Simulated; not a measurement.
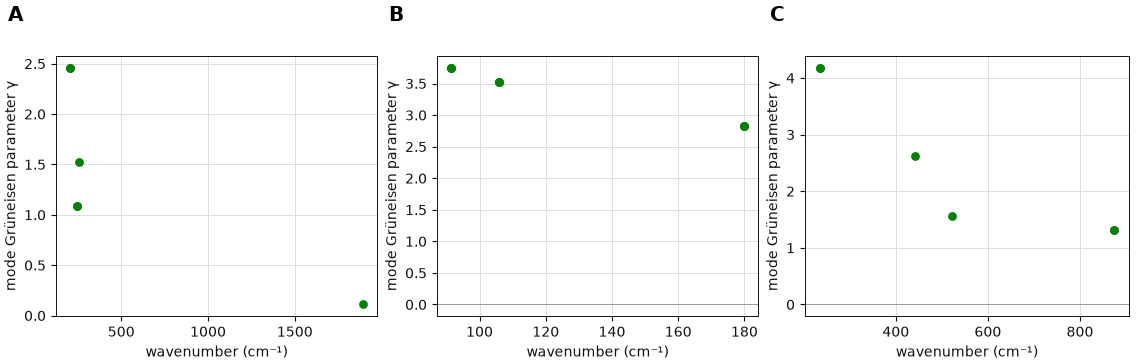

Each panel shows the mode Grüneisen parameters against frequency for one of these solids: B₂W, P6/mmm (No. 191), 8.5 Å³/atom; SnPt₃, Pm-3m (No. 221), 15.8 Å³/atom; SrC₂, I4/mmm (No. 139), 17.8 Å³/atom.

Calculation: mode Grüneisen parameters, minus d ln(frequency) over d ln(volume), from cells at 0.98 and 1.02 times the rest volume with shape and atoms relaxed, modes matched by rank; plane waves with PAW datasets, Γ-centred k mesh. Level: LDA, no spin polarisation.

> Match the panels to the solids.

A is SrC₂ (modes from 206.8 to 1891.6 cm⁻¹); B is SnPt₃ (modes from 91.5 to 179.8 cm⁻¹); C is B₂W (modes from 234.3 to 874.6 cm⁻¹).

For B₂W, limits of the calculation: metal sensitive to the k mesh.

For SnPt₃, limits of the calculation: metal sensitive to the k mesh.

Timing: 18 timed runs behind this needed 8.2 s to 4.9 min of wall time each (median 44 s), on one thread of various Arm Neoverse and Intel Xeon processors. The hosts were shared, so the times are rough. The program was a development build.
